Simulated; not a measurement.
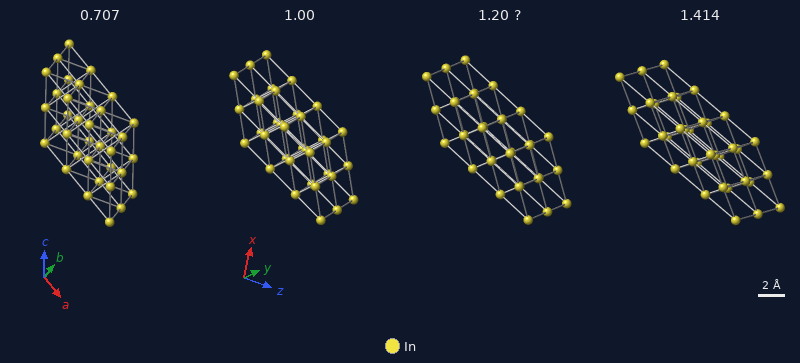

A scan of crystalline In (Im-3m): the ratio of the cell's length along z to its lengths across, counted as 1 for the reference, is changed at fixed volume (a tetragonal or Bain path), with the atoms kept at their fractional coordinates. x, y and z are the Cartesian axes of the input. Style: ball-and-stick. Shown: the cell of the calculation, repeated 3 × 2 × 2 with one cell outlined, slightly off an axis.

Level of theory: DFT LDA, scalar-relativistic, plane waves, PAW. (plane-wave cutoff 420 eV; k-point mesh 20 × 20 × 20; occupations gaussian; smearing width 0.15 eV; no spin polarisation). Energies (free energies at the smearing named) are counted from the cell as listed in its source, which wasn't relaxed.

```csv
axial ratio over its reference value,E − E(ref) (meV/atom)
0.707,28.7
0.780,5.2
0.850,0.1
1.000,0.0
1.200,?
1.300,−9.0
1.414,−9.4
```

**Fill in the missing row.**

A straight line between the two neighbours gives −6.0 meV/atom. A cubic through the four nearest rows (0.850, 1.000, 1.300, 1.414) gives, with Lagrange weights, (−0.1124)(0.1) + (0.4020)(0.0) + (0.9734)(−9.0) + (−0.2630)(−9.4) = −6.3 meV/atom. The calculation gives −4.0 meV/atom, so the cubic is 2.3 meV/atom too low and the straight line 2.0 meV/atom too low, as the curve bends downwards here.

The whole profile:

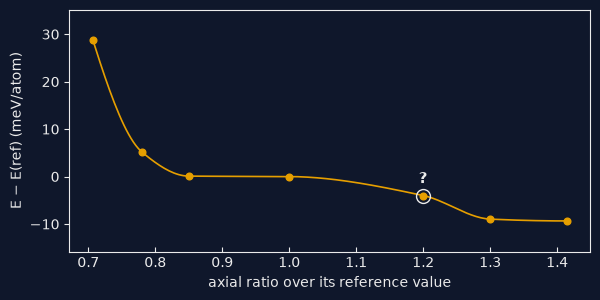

Run times: 7 of the runs behind this (LDA single point) needed 6.8 to 16 s of wall time each (median 16 s), on one thread (processor not recorded). The program was a development build.
